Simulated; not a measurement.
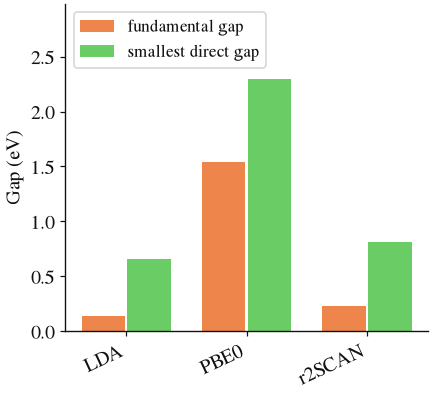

Gaps of Cu3N, space group Pm-3m, 4 atoms in the cell, at several levels of theory on one cell (plane waves and PAW; edges over the mesh and the special points).

**How does the gap depend on the level, and does its kind change?**

In rising order: LDA 0.14 eV, r2SCAN 0.23 eV and PBE0 1.54 eV. It is indirect at every level.

Timing: 3 timed runs behind this (inputs of 4 atoms) took 1.7 to 45 s of wall time each, on 2 threads (processor not recorded). The program was a development build.
